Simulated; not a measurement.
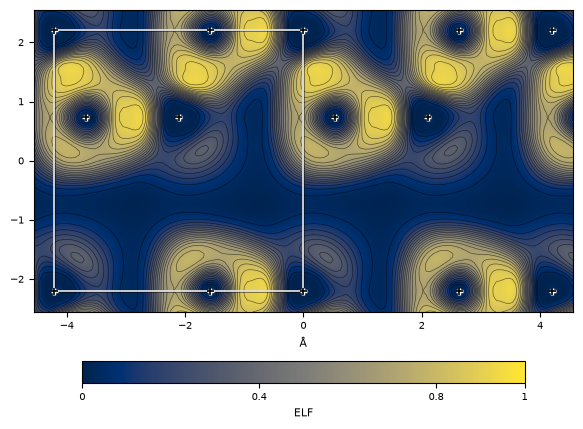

The ELF on a plane through atoms (crosses mark nuclei in the plane).

The calculation used DFT r2SCAN, scalar-relativistic, plane waves, PAW.

Candidates:
A. Ba₂SrTi₃O₉, a = 5.59 Å, b = 16.76 Å, c = 4.04 Å, α = 90.00°, β = 90.00°, γ = 90.00°. Space group Cmm2; a cell that goes back to a database of computed crystals (as listed there, or changed since), not necessarily the ambient phase; computed without spin polarisation.
B. CoO, a = 3.20 Å, b = 3.20 Å, c = 15.40 Å, α = 90.00°, β = 90.00°, γ = 120.00°. Space group R3m; a cell that goes back to a database of computed crystals (as listed there, or changed since), not necessarily the ambient phase; the program warned that a starting moment wasn't kept; spin-polarised.
C. BN, a = 2.54 Å, b = 2.54 Å, c = 4.21 Å, α = 90.00°, β = 90.00°, γ = 120.00°. Space group P6₃mc; a cell that goes back to a database of computed crystals (as listed there, or changed since), not necessarily the ambient phase.

Which candidate gave the map?

Candidate C: BN on the (110) plane of the conventional cell, which holds B and N. B–N (1.56 Å): the ELF peaks at about 0.95 between the atoms; a shared but strongly polarised pair.

Wall time of the runs: r2SCAN cell relaxation (4 atoms), 15 s on one thread of Intel Xeon 6975P-C (Granite Rapids); r2SCAN single point (2 runs, 4 to 15 atoms), 8 to 9.4 min each on 1 to 4 threads of Intel Xeon at 2.5 GHz (Skylake/Cascade Lake). The times give a sense of scale, and aren't a controlled comparison. The hosts were shared, and the program was a development build.
